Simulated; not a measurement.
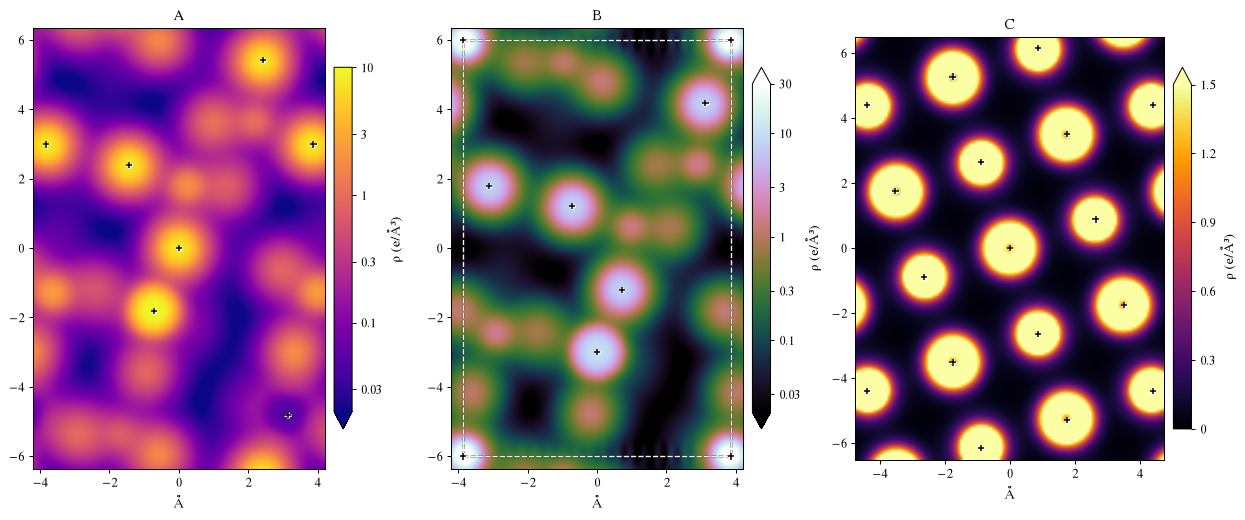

The valence charge density (pseudo) of 3 systems, each on a plane through atoms (crosses mark nuclei in the plane).

The calculation used DFT PBE, scalar-relativistic, plane waves, PAW.

System 1: Ti$_{9}$AlO$_{20}$ (cell charge −1, with a compensating background) (cell with a defect), the (011) plane of the calculation cell. Computed without spin polarisation.

```
Al Ti O
1.0
    -1.89960   -5.69880    4.84887
    -5.69880    1.89960   -4.84887
     5.69880   -1.89960   -4.84887
Al Ti O
1 9 20
Direct
  0.40000 0.80000 0.60000
  0.98700 0.99722 0.99004
  0.20718 0.40996 0.79696
  0.81300 0.60304 0.21022
  0.59282 0.18978 0.40278
  0.49907 0.24774 0.75328
  0.10554 0.45133 0.15226
  0.30093 0.85421 0.94867
  0.90000 0.05000 0.35000
  0.69446 0.64672 0.54579
  0.49902 0.03684 0.53974
  0.10253 0.24738 0.94775
  0.30098 0.64072 0.73781
  0.90000 0.84467 0.14467
  0.69747 0.44522 0.34484
  0.40000 0.59967 0.39967
  0.99510 0.79323 0.79138
  0.20028 0.19174 0.59218
  0.80490 0.39629 0.99813
  0.59972 0.99190 0.19146
  0.49963 0.45225 0.95478
  0.10291 0.66219 0.36316
  0.30037 0.05516 0.15262
  0.90000 0.25533 0.55533
  0.69709 0.86026 0.75928
  0.79956 0.80782 0.40810
  0.40000 0.00033 0.80033
  0.59816 0.40187 0.60677
  0.20184 0.60862 0.00371
  0.00044 0.20854 0.20826
```

System 2: SrTiO$_{3}$, the (101) plane of the calculation cell. Space group Pm-3m; a structure from a database of computed crystals, not necessarily the ambient phase; computed without spin polarisation.

```cif
data_structure
_symmetry_space_group_name_H-M 'P 1'
_symmetry_Int_Tables_number 1
_cell_length_a 6.8181
_cell_length_b 8.8021
_cell_length_c 8.8021
_cell_angle_alpha 113.578
_cell_angle_beta 104.963
_cell_angle_gamma 104.963
_cell_volume 426.98
loop_
_atom_site_label
_atom_site_type_symbol
_atom_site_fract_x
_atom_site_fract_y
_atom_site_fract_z
_atom_site_occupancy
Sr1 Sr 0.57143 0.28571 0.42857 1
Sr2 Sr 0.85714 0.42857 0.14286 1
Sr3 Sr 0.14286 0.57143 0.85714 1
Sr4 Sr 0.71429 0.85714 0.28571 1
Sr5 Sr 0.00000 0.00000 0.00000 1
Sr6 Sr 0.28571 0.14286 0.71429 1
Sr7 Sr 0.42857 0.71429 0.57143 1
Ti1 Ti 0.07143 0.28571 0.42857 1
Ti2 Ti 0.35714 0.42857 0.14286 1
Ti3 Ti 0.64286 0.57143 0.85714 1
Ti4 Ti 0.21429 0.85714 0.28571 1
Ti5 Ti 0.50000 0.00000 0.00000 1
Ti6 Ti 0.78571 0.14286 0.71429 1
Ti7 Ti 0.92857 0.71429 0.57143 1
O1 O 0.35714 0.42857 0.64286 1
O2 O 0.64286 0.57143 0.35714 1
O3 O 0.92857 0.71429 0.07143 1
O4 O 0.50000 0.00000 0.50000 1
O5 O 0.78571 0.14286 0.21429 1
O6 O 0.07143 0.28571 0.92857 1
O7 O 0.21429 0.85714 0.78571 1
O8 O 0.21429 0.35714 0.28571 1
O9 O 0.50000 0.50000 0.00000 1
O10 O 0.78571 0.64286 0.71429 1
O11 O 0.35714 0.92857 0.14286 1
O12 O 0.64286 0.07143 0.85714 1
O13 O 0.92857 0.21429 0.57143 1
O14 O 0.07143 0.78571 0.42857 1
O15 O 0.14286 0.07143 0.35714 1
O16 O 0.42857 0.21429 0.07143 1
O17 O 0.71429 0.35714 0.78571 1
O18 O 0.28571 0.64286 0.21429 1
O19 O 0.57143 0.78571 0.92857 1
O20 O 0.85714 0.92857 0.64286 1
O21 O 0.00000 0.50000 0.50000 1
```

System 3: Ti$_{9}$GaO$_{20}$ (cell charge −1, with a compensating background) (cell with a defect), the (011) plane of the calculation cell. Computed without spin polarisation.

```
Ga Ti O
1.0
    -1.89960   -5.69880    4.84887
    -5.69880    1.89960   -4.84887
     5.69880   -1.89960   -4.84887
Ga Ti O
1 9 20
Direct
  0.40000 0.80000 0.60000
  0.99228 0.99859 0.99444
  0.20414 0.40556 0.79784
  0.80772 0.60216 0.20630
  0.59586 0.19370 0.40141
  0.50119 0.25081 0.75436
  0.10355 0.45038 0.14919
  0.29881 0.85317 0.94962
  0.90000 0.05000 0.35000
  0.69645 0.64564 0.54683
  0.50018 0.04576 0.54225
  0.10210 0.24531 0.94544
  0.29982 0.64207 0.74558
  0.90000 0.84404 0.14404
  0.69790 0.44333 0.34321
  0.40000 0.59110 0.39110
  0.99770 0.79172 0.79244
  0.20058 0.19555 0.59184
  0.80230 0.39474 0.99402
  0.59942 0.99126 0.19497
  0.49987 0.45456 0.95667
  0.09649 0.65442 0.35424
  0.30013 0.05679 0.15469
  0.90000 0.25596 0.55596
  0.70351 0.85775 0.75793
  0.80371 0.80816 0.40874
  0.40000 0.00890 0.80890
  0.60072 0.40598 0.60828
  0.19928 0.60756 0.00526
  0.99629 0.20503 0.20445
```

Which map belongs to which system?

Answer. Panel A is system 1, Ti$_{9}$AlO$_{20}$: the plane holds Al, Ti and O. Ti–O (1.94 Å): the density is about 0.72 e/Å³ at the midpoint. Panel B is system 3, Ti$_{9}$GaO$_{20}$: the plane holds Ga, Ti and O. Ga–O (1.97 Å): the density is about 0.62 e/Å³ at the midpoint. Panel C is system 2, SrTiO$_{3}$: the plane holds Sr and O. Sr–O (2.78 Å): ρ at the midpoint is about 0.14 e/Å³.

Wall times: PBE single point (35 atoms), 7.7 s; PBE relaxation (2 runs, 30 atoms), 17 to 19 s each. They ran on 8 threads of Arm Neoverse V1. Launch command: `dft run input.yaml --threads 8 --pin off --max-ram 16384MiB --backend cpu --events-out ev --progress --plain --runs-dir out`. The times give a sense of scale, and aren't a controlled comparison. The hosts were shared with other jobs. The program was a development build.
